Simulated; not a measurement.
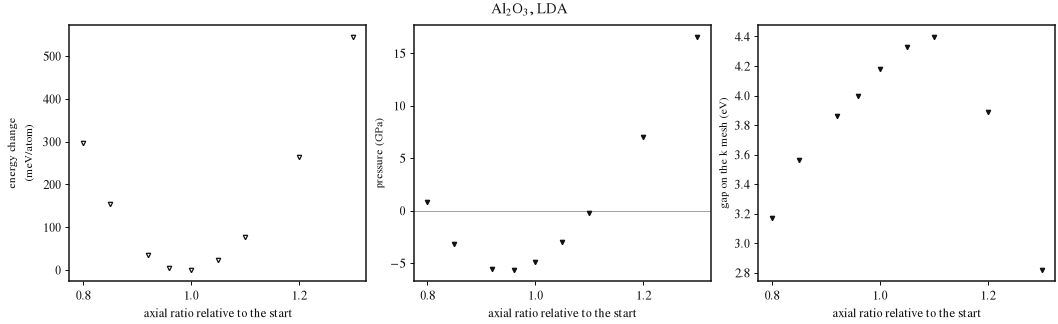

Caption: Energy change, pressure and gap on the k mesh against relative axial ratio for Al₂O₃, space group R3m (No. 160).

The energy change is 296 meV/atom at relative axial ratio 0.80 and 545 meV/atom at 1.30; the lowest computed point is at relative axial ratio 1.00 (0 meV/atom). The pressure goes from 0.8 GPa at relative axial ratio 0.80 to 16.5 GPa at 1.30, not monotonically, with a low of −5.7 GPa at 0.96, and changes sign near 0.81 and 1.10. The gap on the k mesh stays open and runs from 3.170 eV at relative axial ratio 0.80 to 2.819 eV at 1.30, with its largest value, 4.397 eV, at 1.10.

Computed with an electronic-structure code: deformation of a crystal at fixed volume, lengths along the axis scaled against those across it, fractional coordinates fixed, by plane-wave density functional theory with PAW datasets, free energies less that of the undisturbed cell, pressure positive in compression; scalar-relativistic. Level: LDA, no spin polarisation.

```json
{"setting": "wave cutoff", "value": "300 eV"}
{"setting": "k mesh", "value": "12×12×12"}
{"setting": "occupations", "value": "Gaussian"}
{"setting": "smearing width", "value": "0.05 eV"}
{"setting": "k shift", "value": "(0, 0, 0) (mesh steps)"}
{"setting": "start", "value": "as given"}
{"setting": "path", "value": "axial"}
{"setting": "axis direction", "value": "(0, 0, 1) (Cartesian unit vector)"}
```

Structure:
```
CELL_PARAMETERS angstrom
1.50084 0.86651 5.76671
-1.50084 0.86651 5.76671
0.00000 -1.73302 5.76671
ATOMIC_POSITIONS crystal
Al 0.80706 0.80706 0.80706
Al 0.30674 0.30674 0.30674
O 0.97183 0.97183 0.97183
O 0.41788 0.41788 0.41788
O 0.19349 0.19349 0.19349
```

Keep in mind: cutoff under the advised one; reference crystal is not relaxed; the atomic fractions, and in a volume scan the shape, are frozen while scaling, which makes layered, chain and framework solids too stiff.

Cost: 9 of the runs behind this (LDA single point; inputs of 5 atoms) took 7 to 14 s of wall time each (median 12 s), on one thread of Intel Xeon at 2.7 GHz. Launch command: `dft run input.yaml --threads 1 --pin off --max-ram 2560MiB --backend cpu --events-out ev --progress --plain --runs-dir out`. The hosts were shared with other jobs. The program was a development build.
